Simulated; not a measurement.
Band-structure calculation of ZrC

- system: ZrC (Fm-3m, 2 atoms in the cell)
- method: DFT, PBEsol, all-electron LAPW, scalar-relativistic, no spin polarisation

The structure derives from an entry of the Crystallography Open Database. Its volume is 0.94 times that of the source entry. It belongs to a series of runs on one base structure; here: volume scaled by 0.94. Figures and captions count atoms from 1; the log counts them from 0 in places.

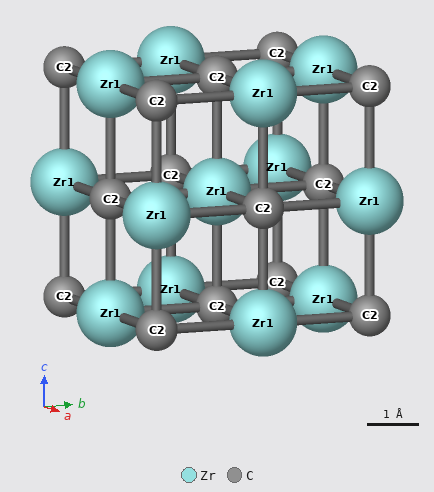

Figure 1. The structure as given in the input (ball-and-stick view of the cell 4 times as large as that of the calculation, set on its symmetry axes, seen slightly off an axis; atoms are numbered from 1 in the order of the input). Near neighbours in the crystal (not all of them lie inside the picture): Zr has 6 C at 2.30 Å; C has 6 Zr at 2.30 Å.

Results in brief:

| quantity | value |
| --- | --- |
| outcome | converged |
| space group (tolerance 0.01 Å) | Fm-3m (225) |
| electrons in bands | 36 |
| free energy | −98906.3614 eV |
| Fermi energy | 17.567 eV |
| pressure | 10.76 GPa |
| electronic character | metal |
| largest force (length of the vector) | under 0.001 eV/Å |
| hardware | 1 thread of Intel Xeon (Sapphire Rapids), 64 GiB of memory available, shared host |
| wall time | 16 s |
| peak memory | 0.46 GiB |

The cell is under a pressure of 10.8 GPa at this level, so it is not at its volume of zero pressure.

Input file:
```yaml
crystal:
  lattice:
    - [0.0, 2.3022330686, 2.3022330686]
    - [2.3022330686, 0.0, 2.3022330686]
    - [2.3022330686, 2.3022330686, 0.0]
  atoms:
    - { symbol: Zr, position: [0.5, 0.5, 0.5] }
    - { symbol: C, position: [0.0, 0.0, 0.0] }
kpoints:
  mp_grid: { grid: [15, 15, 15] }
  band_path:
    path:
      - [0.0, 0.0, 0.0]
      - [0.5, 0.0, 0.5]
      - [0.625, 0.25, 0.625]
      - [0.375, 0.375, 0.75]
      - [0.0, 0.0, 0.0]
      - [0.5, 0.5, 0.5]
      - [0.5, 0.25, 0.75]
      - [0.5, 0.0, 0.5]
    npoints: 5
scf:
  occupations: { method: fermi_dirac, width: 0.05 }
hamiltonian:
  xc: pbesol
  pseudopotentials: { kind: all_electron, lapw: { basis_error: 0.0005 } }
output:
  forces: true
  stress: true
  eigenvalues: true
```

Run as:
```bash
dft run input.yaml --threads 1 --pin off --max-ram 3072MiB --backend cpu --events-out ev --progress --plain --runs-dir out
```

Log:
```
LAPW: plane waves up to 8.702 Å⁻¹, error target 5.0e-4 eV per atom; small_component_spin mean_spin; C in spheres of 1.027 Å, 6 of its electrons in bands, Dirac shells []; Zr in spheres of 1.276 Å, 30 of its electrons in bands, Dirac shells [] (how accurate: hamiltonian.pseudopotentials.lapw.basis_error, Limitations)
Engine: dft, x86_64-unknown-linux-gnu
Pseudopotentials: kind: all_electron
Pseudopotential: Zr, LAPW, valence charge 30, lapw/all_electron/scalar/gaussian/Zr, Koelling and Harmon's equation, gaussian nucleus
Pseudopotential: C, LAPW, valence charge 6, lapw/all_electron/scalar/gaussian/C, Koelling and Harmon's equation, gaussian nucleus
Functional definition: PBEsol
  exchange = pbesol_x
  correlation = pbesol_c
Crystal: 2 atoms, lattice volume = 24.405 Å³
Basis set: ecut = 288.49756502871713 eV, 283 PW (Γ), exchange–correlation at level 2
Bands: 22, of which v1, the nominal top of the filled ones, is band 18 counted from 1 (17 counted from 0)
Symmetry: 48 space group operations
Space group: Fm-3m (ITA 225), of the structure as read, at distance tolerance 2.9e-5 Å
k-points: 120 of 3375
Non-local potential: Zr, projectors of the file, none
Non-local potential: C, projectors of the file, none
Initial density: superposition of atomic densities (chi_scale 0.1, normalization cell, long waves kept (reshape's long-wave potential 0.00 eV rms))
Initial wavefunctions: plane waves of lowest kinetic energy (no species holds an atomic orbital)
Functional: x = pbesol(κ = 0.804, μ = 0.12345679012345678), c = pbesol(β = 0.046)
iter 1 solved again at ethr=1.41e-2 eV; its pass at ethr=1.00e-1 eV (dr2=5.08e0 eV) is discarded
SCF iter   1: F=—  HF=-98908.120400 eV  |F-HF|=—  |Δ(HF+E_count)|=         —  Δρ=1.23e-1  dr2=5.07e0  ethr=1.41e-2  ⟨swp⟩=2.0  Hψ=17755  notcnv=0
preconditioner: auto → Kerker (q_TF=auto, 2.911 Å⁻¹)  [metal: Δε(μ)=0.053 eV  Ē_g=18.499 eV  σ=0.050 eV  W_gap=0.25  n_scr=14 (ndim 8)  ℏωp=28.1 eV  f_vac=0.000  D(μ)=0.11/eV (n_scr^D=0)]
iter 2 solved again at ethr=2.72e-4 eV; its pass at ethr=1.41e-2 eV (dr2=9.80e-2 eV) is discarded
SCF iter   2: F=—  HF=-98906.383128 eV  |F-HF|=—  |Δ(HF+E_count)|=    1.74e0  Δρ=2.09e-2  dr2=9.77e-2  ethr=2.72e-4  ⟨swp⟩=2.0  Hψ=13310  notcnv=0
SCF iter   3: F=—  HF=-98906.383583 eV  |F-HF|=—  |Δ(HF+E_count)|=         —  Δρ=2.47e-2  dr2=2.14e-1  ethr=2.71e-4  ⟨swp⟩=2.0  Hψ=8605  notcnv=0
the basis was enlarged: its passes take 257.0 KiB over the memory plan, 1 of 1 planned eigensolver slots
SCF iter   4: F=—  HF=-98906.363219 eV  |F-HF|=—  |Δ(HF+E_count)|=   2.04e-2  Δρ=3.14e-3  dr2=1.48e-3  ethr=2.71e-4  ⟨swp⟩=2.0  Hψ=8112  notcnv=0
SCF iter   5: F=—  HF=-98906.361509 eV  |F-HF|=—  |Δ(HF+E_count)|=   1.71e-3  Δρ=1.32e-3  dr2=2.46e-4  ethr=4.12e-6  ⟨swp⟩=2.0  Hψ=8145  notcnv=0
SCF iter   6: F=—  HF=-98906.361423 eV  |F-HF|=—  |Δ(HF+E_count)|=   8.57e-5  Δρ=5.02e-4  dr2=7.47e-5  ethr=6.83e-7  ⟨swp⟩=2.0  Hψ=8157  notcnv=0
SCF iter   7: F=—  HF=-98906.361413 eV  |F-HF|=—  |Δ(HF+E_count)|=   1.08e-5  Δρ=1.93e-4  dr2=1.11e-5  ethr=2.08e-7  ⟨swp⟩=2.0  Hψ=8142  notcnv=0
SCF iter   8: F=—  HF=-98906.361411 eV  |F-HF|=—  |Δ(HF+E_count)|=   1.67e-6  Δρ=5.33e-5  dr2=8.45e-7  ethr=3.09e-8  ⟨swp⟩=2.0  Hψ=8144  notcnv=0
SCF iter   9: F=—  HF=-98906.361411 eV  |F-HF|=—  |Δ(HF+E_count)|=   2.33e-7  Δρ=2.29e-5  dr2=1.60e-7  ethr=2.35e-9  ⟨swp⟩=2.0  Hψ=8157  notcnv=0
SCF iter  10: F=-98906.361411 eV  HF=-98906.361411 eV  |F-HF|=6.26e-9  |Δ(HF+E_count)|=   5.14e-8  Δρ=4.74e-6  dr2=6.33e-9  ethr=4.43e-10  ⟨swp⟩=2.0  Hψ=8157  notcnv=0
SCF 1 converged in 10 iterations: F = -98906.361411 eV  dr2 = 6.33e-9
```

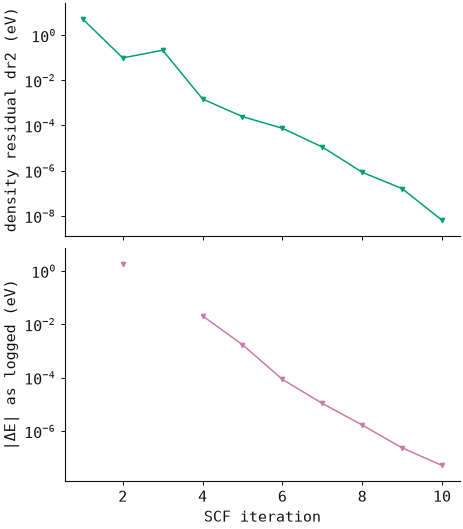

Figure 2. Convergence of the self-consistent field: density residual dr2 and size of the energy change against the SCF iteration. The residual comes down, with one marked jump up, by a factor of about 2, at step 3.

```
NSCF: frozen V_eff on 36 k-points
SCF converged after 10 iterations
Free energy (F): -98906.361411 eV
Harris-Foulkes:  -98906.361411 eV  (|F-HF|=6.26e-9)
Internal energy: -98906.359084 eV  (E = F + TS)
E sigma→0 (E₀):  -98906.360247 eV
Entropy (-TS):   -0.002327 eV (-1.163 meV/atom)
Fermi energy:    17.566530 eV
--- Per-component energies (eV) ---
  E_band       = -4508.078095
  E_kinetic    = 102119.022472
  E_xc         = -3199.588719
  E_electrostatic = -197825.792838  (all electrons and nuclei)
  E_smearing   = -0.002327  (= −TS)
  E_closure    = 0.000000  (closes the sum)
  E_atoms      = -98887.051451  (free atoms, spherical and without spin; not in F)
  Σ components = -98906.361411   (vs F -98906.361411, Δ=0.00e0)
  Basis errors (estimates in eV, not in F): energy 1.6e-4 per atom: plane waves 1.5e-4 (8.8e-5 summed), levels above the bands 1.1e-29, relativity 1.5e-8, radial functions 9.3e-6, core shells 4.3e-13; eigenvalues (radial functions only) 1.1e-6; not estimated: angular momenta, meshes, grids; target (lapw.basis_error) 5.0e-4; muffin-tin radii C 1.027 Å, Zr 1.276 Å
--- Forces (eV/Å), atoms counted from 1 ---
  atom   1  Zr     0.00000000    -0.00000000     0.00000000
  atom   2  C     -0.00000000     0.00000000    -0.00000000
  max |Σ_I F_I| component: 1.08e-30 eV/Å
--- Stress (GPa, compression-positive) ---
       10.762691      -0.000000      -0.000000
       -0.000000      10.762691       0.000000
       -0.000000       0.000000      10.762691
  P = ⅓ Tr σ = 10.7627 GPa (107.627 kbar)
--- Band table (eV; the first three rows and the last of 120) ---
  k-point 0: bands = ["-379.3765", "-292.5055", "-292.5055", "-292.5055", "-245.5735", "-149.9413", "-149.9413", "-149.9413", "-149.9284", "-149.9284", "-30.1696", "-7.8644", "-7.8644", "-7.8644", "6.0716", "18.5340", "18.5340", "18.5340", "18.6409", "18.6409", "18.6409", "20.5498"]
  k-point 1: bands = ["-379.3765", "-292.5055", "-292.5055", "-292.5055", "-245.5735", "-149.9413", "-149.9413", "-149.9413", "-149.9284", "-149.9284", "-30.1638", "-7.9159", "-7.8686", "-7.8686", "6.1859", "17.6693", "17.8941", "17.8941", "18.8957", "18.8957", "19.2733", "21.1630"]
  k-point 2: bands = ["-379.3765", "-292.5055", "-292.5055", "-292.5055", "-245.5735", "-149.9413", "-149.9413", "-149.9413", "-149.9284", "-149.9284", "-30.1473", "-8.0590", "-7.8806", "-7.8806", "6.5140", "16.6087", "17.0105", "17.0105", "19.2409", "19.2409", "19.7457", "22.3730"]
  k-point 119: bands = ["-379.3765", "-292.5055", "-292.5055", "-292.5055", "-245.5735", "-149.9413", "-149.9413", "-149.9413", "-149.9284", "-149.9284", "-29.9881", "-8.5378", "-8.4996", "-8.2358", "8.0278", "14.6355", "15.2095", "15.2643", "20.6948", "21.3292", "23.6947", "25.2561"]
```

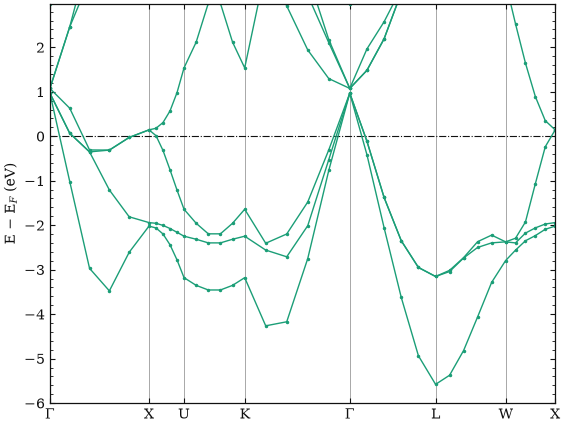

Figure 3. Band structure along Γ–X–U–K–Γ–L–W–X, with energies from the Fermi level. Bands cross the Fermi level: a metal at this level of theory.
